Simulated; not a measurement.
# Single-point calculation, with input and output: ZrO₂

The run: single-point calculation of ZrO₂ (12 atoms in the cell). Method and program: DFT, PBE, plane waves, PAW, no spin polarisation.

The structure derives from a Materials Project entry. Some settings of this run were made unusual or wrong on purpose.

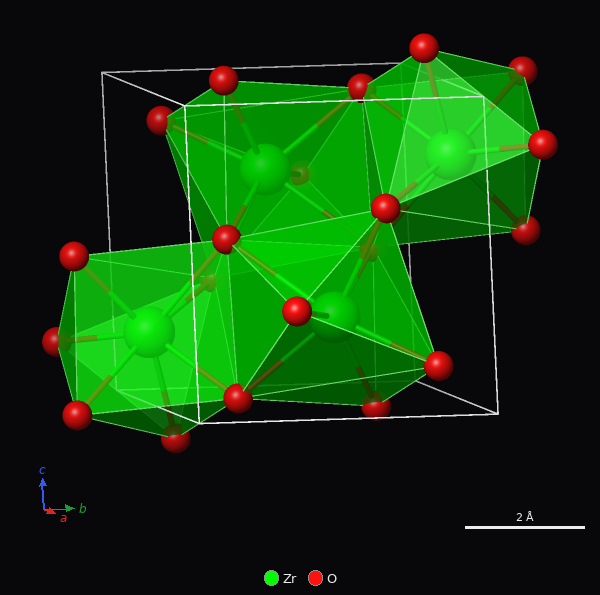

*The structure (polyhedral view of the cell of the calculation, seen slightly off an axis; polyhedra are completed across the faces of the cell).*

**Input file**
```yaml
crystal:
  lattice:
    - [5.1895664815, 0.0, -0.011986386]
    - [0.0, 5.2420801746, 0.0]
    - [-0.8921257074, 0.0, 5.3037414801]
  atoms:
    - { symbol: Zr, position: [0.7242321835, 0.9562064424, 0.7899661581] }
    - { symbol: Zr, position: [0.7242321835, 0.5437935576, 0.2899661581] }
    - { symbol: Zr, position: [0.2757678165, 0.4562064424, 0.7100338419] }
    - { symbol: Zr, position: [0.2757678165, 0.0437935576, 0.2100338419] }
    - { symbol: O, position: [0.0649840355, 0.1736495708, 0.8500018247] }
    - { symbol: O, position: [0.0649840355, 0.3263504292, 0.3500018247] }
    - { symbol: O, position: [0.549015862, 0.2567540145, 0.0244693447] }
    - { symbol: O, position: [0.450984138, 0.7567540145, 0.4755306553] }
    - { symbol: O, position: [0.549015862, 0.2432459855, 0.5244693447] }
    - { symbol: O, position: [0.450984138, 0.7432459855, 0.9755306553] }
    - { symbol: O, position: [0.9350159645, 0.6736495708, 0.6499981753] }
    - { symbol: O, position: [0.9350159645, 0.8263504292, 0.1499981753] }
basis:
  ecutwfc: 420
kpoints:
  mp_grid: { grid: [4, 4, 4] }
hamiltonian:
  xc: pbe
scf:
  occupations: { method: gaussian, width: 0.02 }
  convergence: { dr2_threshold: 1.0e-20 }
  max_iter: 100
output:
  forces: true
  eigenvalues: true
  stress: true
```

Run on 8 threads of Arm Neoverse V2, 24 GiB of memory available, shared host.

Launched with:
```bash
dft run input.yaml --threads 8 --pin off --max-ram 16384MiB --backend cpu --events-out ev --progress --plain --runs-dir out
```

**Output**
```
Engine: dft, aarch64-unknown-linux-gnu
Pseudopotentials: kind: paw
Pseudopotential: Zr, paw, valence charge 12, recommended cutoff 420 eV (normal), Zr.paw
Pseudopotential: O, paw, valence charge 6, recommended cutoff 420 eV (normal), O.paw
Functional definition: PBE
  parameter kappa = 0.804
  parameter beta = 0.06672455060314922
  exchange = pbe_x(kappa = kappa, mu = beta*pi^2/3)
  correlation = pbe_c(beta = beta)
Crystal: 12 atoms, lattice volume = 144.228 Å³
Basis set: ecut = 420 eV, 2845 PW (Γ), exchange–correlation on 72×72×72 points (8 copies of the dense FFT grid, shifted against one another)
Bands: 60, of which v1, the nominal top of the filled ones, is band 48 counted from 1 (47 counted from 0)
Symmetry: 4 space group operations
Space group: P21/c (ITA 14), of the structure as read, at distance tolerance 5.2e-5 Å
k-points: 30 of 64
Non-local potential: Zr, projectors of the file, l = 0: 3, l = 1: 2, l = 2: 2, l = 3: 2
Non-local potential: O, projectors of the file, l = 0: 2, l = 1: 2, l = 2: 1
PAW form: soft (Blöchl's): semilocal exchange-correlation on the pseudo side does not see the compensation charge
PAW one-centre angular grid: Zr, 590 points (default); XC on 64 Gauss nodes
PAW one-centre angular grid: O, 110 points (default); XC on 64 Gauss nodes
Initial density: superposition of atomic densities (neutral atoms: chi_scale 0, normalization atom), corrected by the library's trained network
Initial wavefunctions: pseudopotential atomic-orbital guess
Functional: x = pbe(κ = 0.804, μ = 0.2195149727645171), c = pbe(β = 0.06672455060314922)
SCF iter   1: F=—  HF=-21296.133674 eV  |F-HF|=—  |Δ(HF+E_count)|=         —  Δρ=3.30e-3  dr2=4.76e-3  ethr=1.77e-3  ⟨swp⟩=5.2  Hψ=6739  notcnv=0  defer=8
preconditioner: auto → Resta (q_TF=auto, 2.549 Å⁻¹)  ε∞=4.1  [insulator: Δε(μ)=3.646 eV  Ē_g=16.593 eV  σ=0.020 eV  W_gap=1.00  n_scr=36 (ndim 8)  ℏωp=29.0 eV  f_vac=0.031  D(μ)=0.00/eV (n_scr^D=0)  ε∞_Penn≈4.1]
SCF iter   2: F=—  HF=-21296.134480 eV  |F-HF|=—  |Δ(HF+E_count)|=   8.06e-4  Δρ=1.73e-3  dr2=1.05e-3  ethr=4.95e-6  ⟨swp⟩=2.0  Hψ=3685  notcnv=0  defer=177
SCF iter   3: F=—  HF=-21296.135549 eV  |F-HF|=—  |Δ(HF+E_count)|=   1.07e-3  Δρ=6.68e-4  dr2=3.24e-4  ethr=1.09e-6  ⟨swp⟩=2.0  Hψ=2576  notcnv=0  defer=87
automatic band count: iteration 3 solves 57 bands in place of 60: the levels show a gap, and the empty bands left out lie too high to hold charge; the band table lists the bands solved (type scf.n_extra_bands for more)
SCF iter   4: F=—  HF=-21296.135711 eV  |F-HF|=—  |Δ(HF+E_count)|=   1.62e-4  Δρ=9.29e-5  dr2=6.17e-6  ethr=3.38e-7  ⟨swp⟩=2.0  Hψ=2572  notcnv=0  defer=87
SCF iter   5: F=—  HF=-21296.135672 eV  |F-HF|=—  |Δ(HF+E_count)|=   3.94e-5  Δρ=4.10e-5  dr2=1.83e-6  ethr=6.43e-9  ⟨swp⟩=2.0  Hψ=2943  notcnv=0  defer=87
SCF iter   6: F=—  HF=-21296.135672 eV  |F-HF|=—  |Δ(HF+E_count)|=   1.35e-7  Δρ=1.78e-5  dr2=4.00e-7  ethr=1.91e-9  ⟨swp⟩=2.0  Hψ=2475  notcnv=0  defer=87
SCF iter   7: F=—  HF=-21296.135672 eV  |F-HF|=—  |Δ(HF+E_count)|=   4.50e-8  Δρ=4.76e-6  dr2=2.81e-8  ethr=4.17e-10  ⟨swp⟩=2.0  Hψ=2395  notcnv=0  defer=87
SCF iter   8: F=—  HF=-21296.135672 eV  |F-HF|=—  |Δ(HF+E_count)|=   2.75e-8  Δρ=7.42e-7  dr2=1.05e-9  ethr=2.93e-11  ⟨swp⟩=2.0  Hψ=2475  notcnv=0  defer=87
SCF iter   9: F=—  HF=-21296.135672 eV  |F-HF|=—  |Δ(HF+E_count)|=   1.28e-9  Δρ=1.78e-7  dr2=4.21e-11  ethr=1.10e-12  ⟨swp⟩=2.0  Hψ=2583  notcnv=0  defer=87
SCF iter  10: F=—  HF=-21296.135672 eV  |F-HF|=—  |Δ(HF+E_count)|=  4.37e-11  Δρ=2.70e-8  dr2=1.06e-12  ethr=4.39e-14 (applied; sched 1.00e-12)  ⟨swp⟩=2.0  Hψ=2940  notcnv=0  defer=87
SCF iter  11: F=—  HF=-21296.135672 eV  |F-HF|=—  |Δ(HF+E_count)|=    0.00e0  Δρ=7.85e-9  dr2=1.01e-13  ethr=1.10e-15 (applied; sched 1.00e-12)  ⟨swp⟩=2.0  Hψ=2941  notcnv=0  defer=87
SCF iter  12: F=—  HF=-21296.135672 eV  |F-HF|=—  |Δ(HF+E_count)|=    0.00e0  Δρ=1.75e-9  dr2=4.60e-15  ethr=1.05e-16 (applied; sched 1.00e-12)  ⟨swp⟩=2.0  Hψ=2895  notcnv=0  defer=87
SCF iter  13: F=—  HF=-21296.135672 eV  |F-HF|=—  |Δ(HF+E_count)|=    0.00e0  Δρ=8.24e-10  dr2=8.65e-16  ethr=4.79e-18 (applied; sched 1.00e-12)  ⟨swp⟩=2.0  Hψ=2919  notcnv=0  defer=87
SCF iter  14: F=—  HF=-21296.135672 eV  |F-HF|=—  |Δ(HF+E_count)|=    0.00e0  Δρ=6.38e-10  dr2=4.92e-16  ethr=9.19e-19 (applied; sched 1.00e-12)  ⟨swp⟩=2.0  Hψ=2596  notcnv=0  defer=87
SCF iter  15: F=—  HF=-21296.135672 eV  |F-HF|=—  |Δ(HF+E_count)|=    0.00e0  Δρ=2.11e-10  dr2=5.21e-17  ethr=9.19e-19 (applied; sched 1.00e-12)  ⟨swp⟩=2.4  Hψ=2344  notcnv=0  defer=87
SCF iter  16: F=—  HF=-21296.135672 eV  |F-HF|=—  |Δ(HF+E_count)|=    0.00e0  Δρ=5.44e-11  dr2=3.73e-18  ethr=9.19e-19 (applied; sched 1.00e-12)  ⟨swp⟩=1.0  Hψ=1623  notcnv=0  defer=87
SCF iter  17: F=—  HF=-21296.135672 eV  |F-HF|=—  |Δ(HF+E_count)|=  7.28e-12  Δρ=7.13e-12  dr2=7.67e-20  ethr=9.19e-19 (applied; sched 1.00e-12)  ⟨swp⟩=1.0  Hψ=1623  notcnv=0  defer=87
SCF iter  18: F=—  HF=-21296.135672 eV  |F-HF|=—  |Δ(HF+E_count)|=  1.09e-11  Δρ=3.65e-12  dr2=1.59e-20  ethr=1.00e-12  ⟨swp⟩=5.9  Hψ=2677  notcnv=0
SCF iter  19: F=-21296.135672 eV  HF=-21296.135672 eV  |F-HF|=7.28e-12  |Δ(HF+E_count)|=  3.64e-12  Δρ=2.00e-12  dr2=4.60e-21  ethr=1.00e-12  ⟨swp⟩=1.0  Hψ=1830  notcnv=0
SCF 1 converged in 19 iterations: F = -21296.135672 eV  dr2 = 4.60e-21
  greatest PAW one-centre occupation: 0.995 electrons in one spin orbital (limit 2), on the Zr atom at site 3 (counted from 0), in its partial waves of l = 0
```

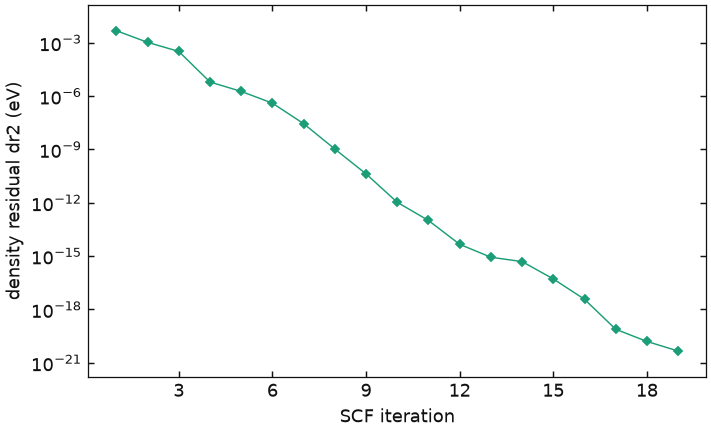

*Convergence of the self-consistent field: density residual dr2 against the SCF iteration.*

The residual falls at every step.

```
SCF converged after 19 iterations
Free energy (F): -21296.135672 eV
Harris-Foulkes:  -21296.135672 eV  (|F-HF|=7.28e-12)
Internal energy: -21296.135672 eV  (E = F + TS)
E sigma→0 (E₀):  -21296.135672 eV
Fermi energy:    11.961435 eV
--- Per-component energies (eV) ---
  E_band       = -398.021641
  E_kinetic    = 2744.118396
  E_local      = -5166.358067  (includes V_loc(G=0)·N_el)
  E_nonlocal   = 685.499672
  E_hartree    = 1733.176482
  E_xc         = -1245.462744
  E_vxc        = -1527.943532  (∫ρ·V_xc dr)
  E_paw        = -13075.259214  (= ΣΔE_a)
  E_vpaw       = -599.710968  (= ΣTr[D̂ρ^β])
  E_aug_tail   = 0.019892  (compensation charges beyond the density's cutoff)
  E_ewald      = -6971.870089
  E_smearing   = -0.000000  (= −TS)
  E_closure    = -0.000000  (closes the sum)
  Σ components = -21296.135672   (vs F -21296.135672, Δ=0.00e0)
--- Forces (eV/Å), atoms counted from 1 ---
  atom   1  Zr     0.00060404     0.00001827     0.00097682
  atom   2  Zr     0.00060404    -0.00001827     0.00097682
  atom   3  Zr    -0.00060404     0.00001827    -0.00097682
  atom   4  Zr    -0.00060404    -0.00001827    -0.00097682
  atom   5  O      0.00056376     0.00013105     0.00021376
  atom   6  O      0.00056376    -0.00013105     0.00021376
  atom   7  O     -0.00066989    -0.00011735     0.00007319
  atom   8  O      0.00066989    -0.00011735    -0.00007319
  atom   9  O     -0.00066989     0.00011735     0.00007319
  atom  10  O      0.00066989     0.00011735    -0.00007319
  atom  11  O     -0.00056376     0.00013105    -0.00021376
  atom  12  O     -0.00056376    -0.00013105    -0.00021376
  max |Σ_I F_I| component: 2.17e-19 eV/Å
--- Stress (GPa, compression-positive) ---
        0.009092       0.000000      -0.003266
        0.000000       0.002535       0.000000
       -0.003266       0.000000       0.007239
  P = ⅓ Tr σ = 0.0063 GPa (0.063 kbar)
--- Band table (eV; the first three rows and the last of 30) ---
  k-point 0: bands = ["-37.4699", "-37.4133", "-37.4081", "-37.4064", "-16.0496", "-15.9938", "-15.9881", "-15.6945", "-15.5941", "-15.5477", "-15.4933", "-15.4596", "-15.4260", "-15.4092", "-15.3599", "-15.2856", "-7.3587", "-6.3893", "-6.2087", "-6.1802", "-5.6744", "-5.6047", "-5.4178", "-5.3066", "5.2361", "5.2556", "5.7008", "5.8358", "5.8390", "6.1840", "6.9388", "7.1380", "7.4318", "7.5625", "7.6769", "7.6798", "8.2768", "8.3918", "8.4146", "8.4218", "8.5894", "9.0251", "9.0461", "9.3264", "9.5784", "9.5833", "9.9488", "10.1382", "14.1890", "14.4071", "14.7413", "15.0208", "15.0734", "15.4071", "15.5186", "15.8377", "15.8913"]
  k-point 1: bands = ["-37.4615", "-37.4208", "-37.4080", "-37.4074", "-15.9976", "-15.9419", "-15.9106", "-15.7454", "-15.6773", "-15.5067", "-15.5058", "-15.4813", "-15.4317", "-15.3982", "-15.3711", "-15.3666", "-7.1321", "-6.3249", "-6.2152", "-6.1547", "-5.7475", "-5.6756", "-5.5276", "-5.3739", "5.3961", "5.5363", "5.8212", "5.9516", "6.2089", "6.4174", "6.7699", "7.0365", "7.0919", "7.5388", "7.6601", "7.7909", "7.9735", "8.1594", "8.2147", "8.4897", "8.6974", "8.8180", "8.9650", "9.2741", "9.5046", "9.5473", "9.7791", "9.8886", "14.2354", "14.4543", "14.5113", "14.9010", "15.3871", "15.4333", "15.7598", "15.8512", "16.0368"]
  k-point 2: bands = ["-37.4410", "-37.4410", "-37.4079", "-37.4079", "-15.8679", "-15.8679", "-15.8328", "-15.8328", "-15.6854", "-15.6854", "-15.4583", "-15.4583", "-15.4499", "-15.4499", "-15.3892", "-15.3892", "-6.5998", "-6.5998", "-6.2001", "-6.2001", "-5.7126", "-5.7126", "-5.5691", "-5.5691", "5.7664", "5.7664", "6.1405", "6.1405", "6.4862", "6.4862", "6.8005", "6.8005", "7.1713", "7.1713", "7.4614", "7.4614", "7.8637", "7.8637", "8.3750", "8.3750", "8.6744", "8.6744", "9.1100", "9.1100", "9.4168", "9.4168", "9.6765", "9.6765", "14.3741", "14.3741", "14.6010", "14.6010", "15.5031", "15.5031", "15.9351", "15.9351", "16.0884"]
  k-point 29: bands = ["-37.4324", "-37.4324", "-37.4163", "-37.4163", "-16.0111", "-16.0111", "-15.9645", "-15.9645", "-15.5040", "-15.5040", "-15.4274", "-15.4274", "-15.4119", "-15.4119", "-15.3452", "-15.3452", "-6.6817", "-6.6817", "-6.4465", "-6.4465", "-5.5177", "-5.5177", "-5.4247", "-5.4247", "5.9973", "5.9973", "6.2545", "6.2545", "6.4344", "6.4344", "6.7830", "6.7830", "7.5102", "7.5102", "7.5541", "7.5541", "7.9576", "7.9576", "8.0901", "8.0901", "8.6671", "8.6671", "8.9625", "8.9625", "9.1738", "9.1738", "9.4660", "9.4660", "14.1488", "14.1488", "14.6985", "14.6985", "15.1309", "15.1309", "15.4226", "15.4226", "16.1323"]
```

**Outcome**

```tsv
quantity	value
outcome	converged
space group (tolerance 0.01 Å)	P2₁/c (14)
electrons treated	96
free energy	−21296.1357 eV
Fermi energy	11.961 eV
gap on the k-point mesh	3.65 eV
pressure	0.01 GPa
largest force (length of the vector)	0.001 eV/Å
wall time	3.1 s (CPU time 24 s)
peak memory	0.73 GiB
```

This input holds a deliberate fault: an extremely tight threshold (`scf.convergence.dr2_threshold`). The threshold was met all the same, at the cost of more iterations.
